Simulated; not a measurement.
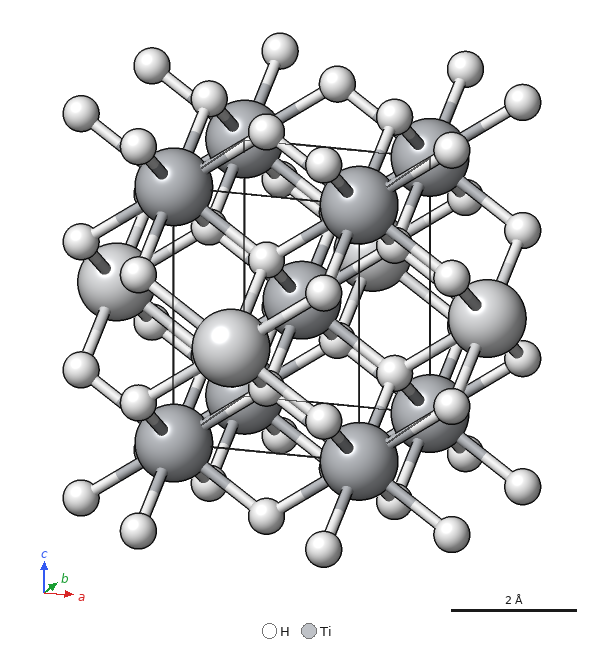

Drawn in the ball-and-stick manner and seen slightly off an axis. Atoms at the boundary of the conventional unit cell (the box) are drawn once for each face, edge or corner they touch. Neighbours across the faces are drawn wherever a bond reaches them, in fainter colours.

Pairs joined by sticks: H–Ti up to 2.42 Å (cut-off distances).

The composition is TiH₂.

Q: What is Ti bonded to?

A: Eight H in a cubic arrangement at about 1.9 Å. Some metal-metal contacts may not be counted.

Q: What lies around H?

A: Each H has four Ti in a tetrahedral arrangement at about 1.9 Å.

Q: In how many dimensions do the bonds extend?

A: The bonds build a three-dimensional framework.

It derives from a structure as deposited in the Crystallography Open Database. Earlier steps of the study may have refined or changed the cell and positions. A calculation with the program used it as input.

Timing: the run behind this (3 atoms in its input) took 1.9 s of wall time on 2 threads of Arm Neoverse V1, with a peak memory of 0.33 GiB. The host was shared, and the program was a development build.
